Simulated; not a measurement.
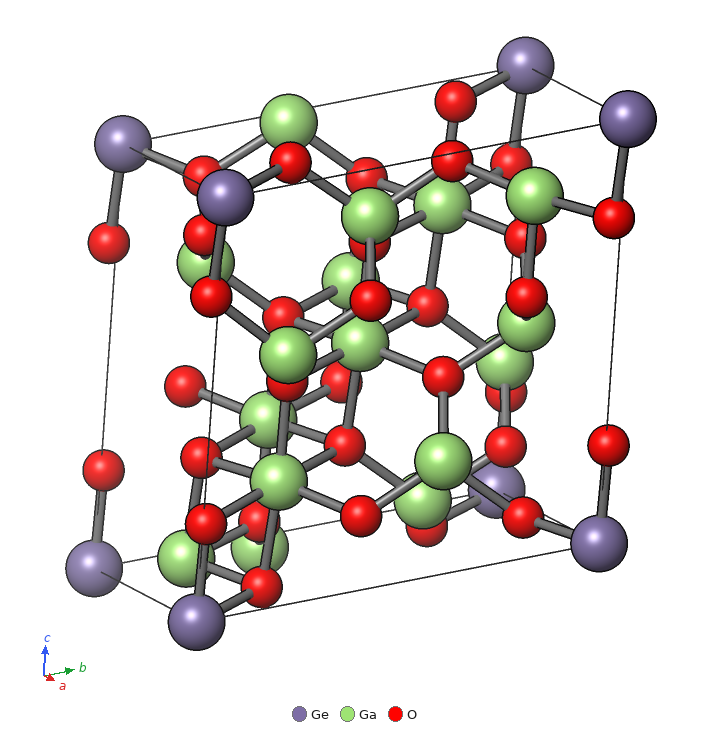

A ball-and-stick rendering, viewed slightly off an axis. The simulation cell is outlined; an atom on or near a face, edge or corner is repeated at each equivalent position. Cell: a = 7.541 Å, b = 7.654 Å, c = 8.421 Å, α = 72.48°, β = 75.38°, γ = 67.31°.

- Its composition is Ga$_{15}$GeO$_{24}$.
- No point symmetry survives, so the space group is P1.
- Cell content: 15 Ga, 1 Ge, 24 O, that is 1 formula unit.
- About every Ge there are six O in a distorted octahedral arrangement at about 1.9 to 2.0 Å.
- The bonds build a three-dimensional framework.

It goes back to a structure listed in the Materials Project, repeated into a supercell with a point defect put in. The atoms were relaxed in a fixed cell with DFT PBEsol, scalar-relativistic, plane waves, PAW.

Run time: a run of the PBEsol relaxation behind this (40 atoms in its input) took 1.9 min of wall time on 8 threads of Arm Neoverse V2, with a peak memory of 3.6 GiB. The host was shared, so the time is rough. The program was a development build.
